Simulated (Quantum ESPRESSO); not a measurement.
# Energy of ZrC along an even scaling of the cell

System: ZrC (Fm-3m, 2 atoms in the cell).
Method: Kohn-Sham DFT of a periodic cell, PBE, SSSP 1.3 efficiency PBE, no spin polarisation (Quantum ESPRESSO 7.5).

The 7 runs differ only in the geometry, by an even scaling of the cell at fixed fractional positions. The structure derives from an entry of the Crystallography Open Database.

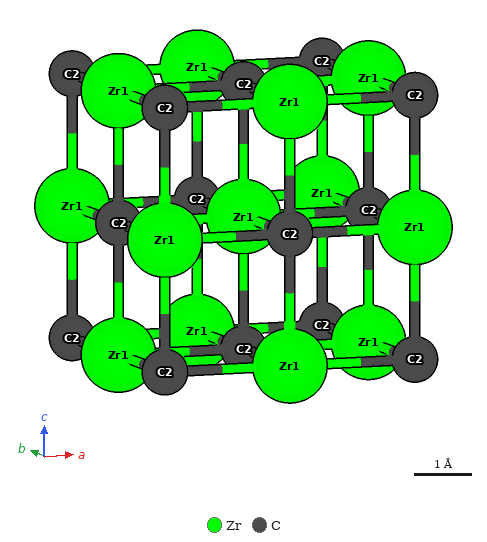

Figure 1. The structure of run 4 (ball-and-stick view of the cell 4 times as large as that of the calculation, set on its symmetry axes, seen slightly off an axis; atoms are numbered from 1 in the order of the input).

### The input of run 4
```
&CONTROL
  calculation = 'scf'
  prefix = 'pwscf'
  outdir = './tmp'
  pseudo_dir = './pseudo'
  tprnfor = .true.
  tstress = .true.
  disk_io = 'low'
/
&SYSTEM
  ibrav = 0
  nat = 2
  ntyp = 2
  ecutwfc = 55
  ecutrho = 440
  nbnd = 14
  occupations = 'smearing'
  smearing = 'fd'
  degauss = 0.00367493
/
&ELECTRONS
  conv_thr = 4d-10
  electron_maxstep = 120
  mixing_beta = 0.5
/
ATOMIC_SPECIES
Zr    91.2240 Zr_pbe_v1.uspp.F.UPF
C     12.0110 C.pbe-n-kjpaw_psl.1.0.0.UPF
CELL_PARAMETERS angstrom
   0.0000000000    2.3650000000    2.3650000000
   2.3650000000    0.0000000000    2.3650000000
   2.3650000000    2.3650000000    0.0000000000
ATOMIC_POSITIONS crystal
Zr     0.5000000000    0.5000000000    0.5000000000
C      0.0000000000    0.0000000000    0.0000000000
K_POINTS automatic
10 10 10 0 0 0
```

### File pp_density.in of run 4
```
&INPUTPP
  prefix = 'pwscf'
  outdir = './tmp'
  filplot = 'density.dat'
  plot_num = 0
/
&PLOT
  nfile = 1
  filepp(1) = 'density.dat'
  iflag = 3
  output_format = 6
  fileout = 'density.cube'
/
```

### File pp_potential.in of run 4
```
&INPUTPP
  prefix = 'pwscf'
  outdir = './tmp'
  filplot = 'potential.dat'
  plot_num = 11
/
&PLOT
  nfile = 1
  filepp(1) = 'potential.dat'
  iflag = 3
  output_format = 6
  fileout = 'potential.cube'
/
```

Command:
```bash
OMP_NUM_THREADS=1 pw.x -in pw.in > pw.out
OMP_NUM_THREADS=1 pp.x -in pp_density.in > pp_density.out
OMP_NUM_THREADS=1 pp.x -in pp_potential.in > pp_potential.out
```

Run 3 has the same physical settings and fractional positions; its lattice vectors (Å) are:
```
   0.000000    2.349127    2.349127
   2.349127    0.000000    2.349127
   2.349127    2.349127    0.000000
```

### Results, with one run withheld

```csv
run,volume per atom (Å³),"free energy per atom, from the lowest run given (meV)",pressure (GPa)
1,12.434,19.83,11.67
2,12.699,4.99,6.25
3,12.963,?,?
4,13.228,0.00,−3.06
5,13.493,8.28,−7.05
6,13.757,22.81,−10.64
7,14.022,42.99,−13.89
```

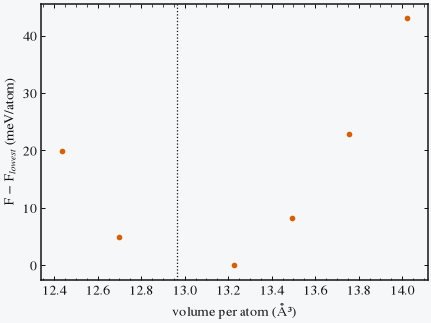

Figure 2. Free energy per atom of the runs given; the dotted line marks run 3.

Estimate the energy of run 3 from the others.

A cubic polynomial in V^(−2/3) (the Birch–Murnaghan form), fitted to the 6 runs given, misses them by at most 0.02 meV per atom. With x = V^(−2/3) − 0.17857 Å⁻², it reads F = 0.48381 − 2336.7 x + 6.2312e+05 x² + 71470 x³ (meV per atom). At run 3 it gives −1.34 meV per atom, and the run itself gives −1.35. The slope of the fit gives a pressure −dF/dV of 1.44 GPa there, and the run prints 1.35 GPa. The two needn't agree exactly: the fit is approximate, and the printed stress carries an error of its own. The fit has its minimum at 13.046 Å³ per atom, where V d²F/dV² gives 222 GPa: the bulk modulus at this level, since symmetry fixes the shape and the positions.

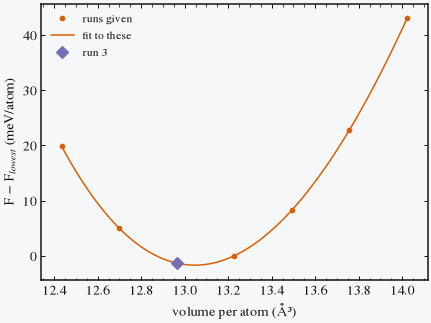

Figure 3. The fit and the withheld run.

### Some lines of the output (run 3)
```
[...]
     total energy              =    -117.47829521 Ry
     total energy              =    -117.65809708 Ry
     total energy              =    -117.72253721 Ry
     total energy              =    -117.72323919 Ry
     total energy              =    -117.72326151 Ry
     total energy              =    -117.72326255 Ry
     total energy              =    -117.72326248 Ry
     total energy              =    -117.72326288 Ry
     total energy              =    -117.72326289 Ry
     the Fermi energy is    15.0408 ev
!    total energy              =    -117.72326289 Ry
     The total energy is F=E-TS. E is the sum of the following terms:
     Computing stress (Cartesian axis) and pressure
          total   stress  (Ry/bohr**3)                   (kbar)     P=       13.53
```

Notes on the run: negative rho.

Run times: 7 timed runs behind this (PBE single point; inputs of 2 atoms) took 12 to 16 s of wall time each (median 13 s), on one thread of Arm Neoverse V2. The hosts were shared with other jobs.
